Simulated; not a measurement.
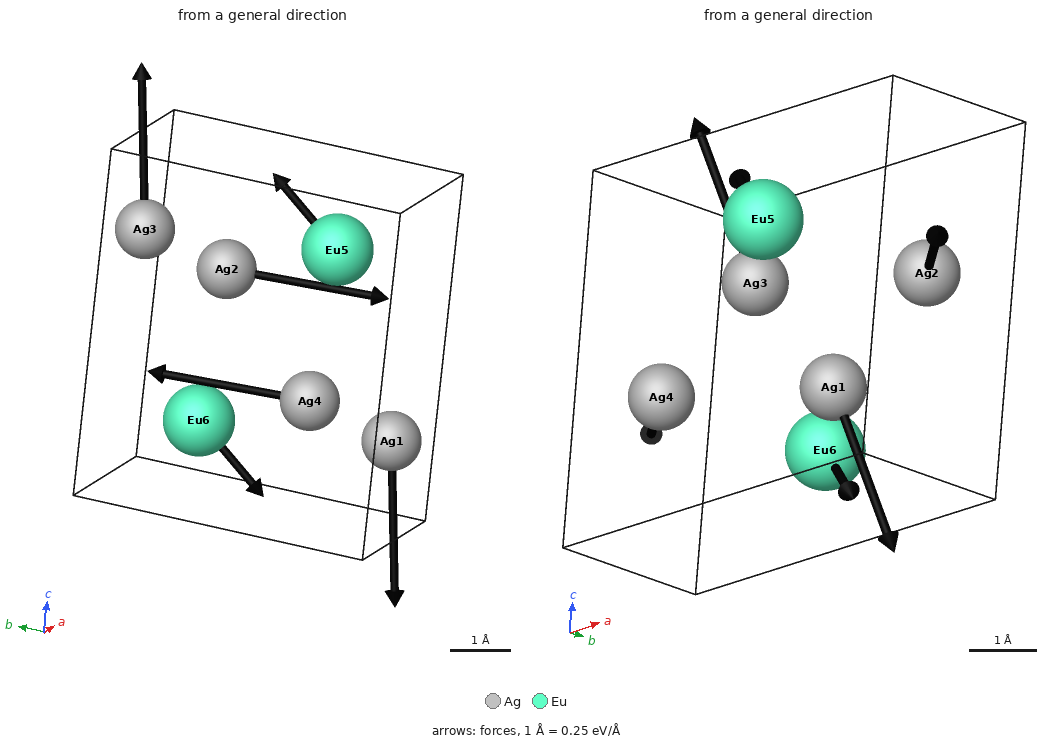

This spheres-only model is shown from two general directions. Lines trace the edges of the cell (the run's own, in a reduced setting). The arrows are the computed forces on the atoms.

System: EuAg$_{2}$. Method used: unnamed code, DFT, PAW plane waves, PBE. It ran with E_cut = 420 eV, k-points about 0.31 Å⁻¹ apart, Fermi-Dirac smearing of 0.1 eV, collinear spins.

> Is this an equilibrium geometry?

No. The atoms still feel forces of up to about 0.59 eV/Å, far above a usual threshold of 0.01 to 0.03 eV/Å.

> On which atom is the force largest?

All Ag atoms, about 0.59 eV/Å.

> Average the force magnitudes by element.

Mean magnitudes: about Eu 0.28 eV/Å, Ag 0.59 eV/Å.

The picture shows a structure as deposited in the Crystallography Open Database, scaled to 97.0 % of the listed volume; the geometry isn't optimised. It went into a calculation with the program.

Time and hardware: the run behind this (6 atoms in its input) needed 2.1 min (wall time) on one thread (processor not recorded). The program was a development build.
